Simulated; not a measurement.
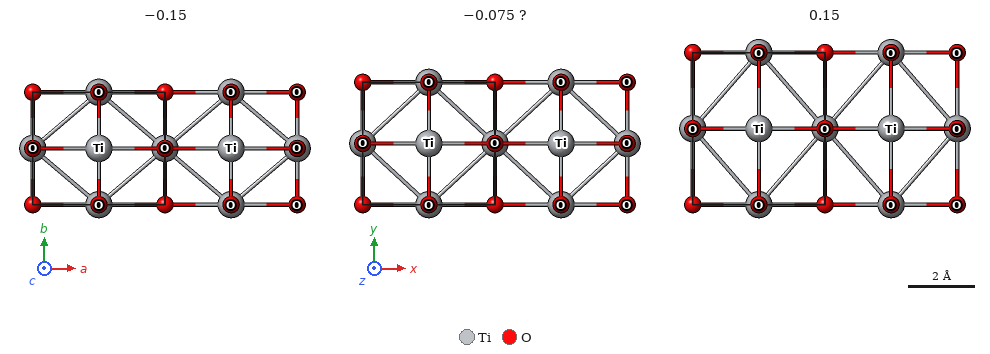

A scan of solid TiO (Pm-3m): the cell is strained along y alone, with the atoms kept at their fractional coordinates. x, y and z are the Cartesian axes of the input. The picture is a ball-and-stick view of the cell of the calculation, repeated 2 × 1 × 1 with one cell outlined, seen along the c axis.

Theory: DFT PBEsol, scalar-relativistic, plane waves, PAW. (plane-wave cutoff 420 eV; k-point mesh 12 × 12 × 12; occupations gaussian; smearing width 0.15 eV; no spin polarisation). Energies (free energies at the smearing named) are counted from the relaxed crystal.

```tsv
strain	E − E(ref) (meV/atom)
−0.1500	560
−0.1125	254
−0.0750	?
0.0000	0
0.0375	14
0.1125	106
0.1500	173
```

Fill in the missing row.

A straight line between the two neighbours gives 169 meV/atom. A cubic through the four nearest rows (−0.1500, −0.1125, 0.0000, 0.0375) gives, with Lagrange weights, (−0.3000)(560) + (1.0000)(254) + (0.5000)(0) + (−0.2000)(14) = 83 meV/atom. The calculation gives 90 meV/atom, so the cubic is 7 meV/atom too low and the straight line 79 meV/atom too high, as the curve bends upwards here.

The whole profile:

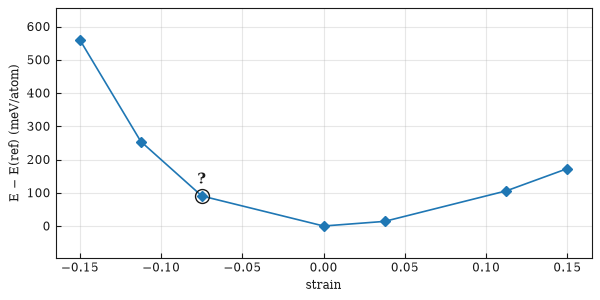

Time and hardware: 7 of the runs behind this (PBEsol single point; inputs of 6 atoms) needed 22 to 49 s of wall time each (median 41 s), on one thread of Intel Xeon at 2.5 GHz (Skylake/Cascade Lake). Launch command: `dft run input.yaml --threads 1 --pin off --max-ram 2560MiB --backend cpu --events-out ev --progress --plain --runs-dir out`. The hosts were shared, so the times are rough. The program was a development build.
